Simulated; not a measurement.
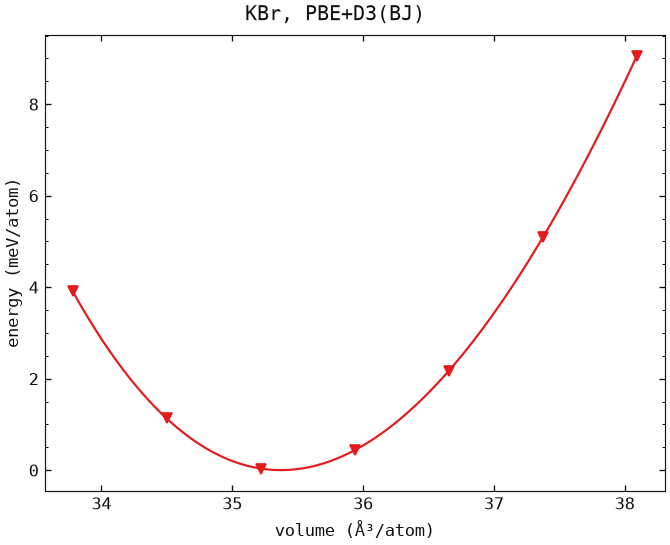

Computed with an electronic-structure code: plane-wave DFT, no spin polarisation; energies at scaled volumes of the given cell, shape and fractions fixed, counted from the fit's minimum, third-order Birch-Murnaghan fit. Level: PBE with D3(BJ).

- k mesh: 7×7×7
- occupations: Fermi–Dirac
- smearing width: 0.05 eV
- potentials: built-in PAW
- wave cutoff: 420 eV
- density cutoff: 1680 eV

Cell as given: a = 4.667 Å, b = 4.667 Å, c = 4.667 Å, α = 60.00°, β = 60.00°, γ = 60.00°; 2 atoms.

Caption: Energy against volume for KBr, space group Fm-3m (No. 225).

A third-order Birch–Murnaghan fit gives V0 = 35.37 Å³/atom, B0 = 16 GPa and B′ = 4.8. The energy is 3.91 meV/atom at volume 33.78 Å³/atom and 9.06 meV/atom at 38.09 Å³/atom; the lowest computed point is at volume 35.22 Å³/atom (0.03 meV/atom).

Run time: the PBE+D3(BJ) equation of state behind this (2 atoms in its input) needed 5.8 s (wall time) on 2 threads of Arm Neoverse V1. The host was shared, and the program was a development build.
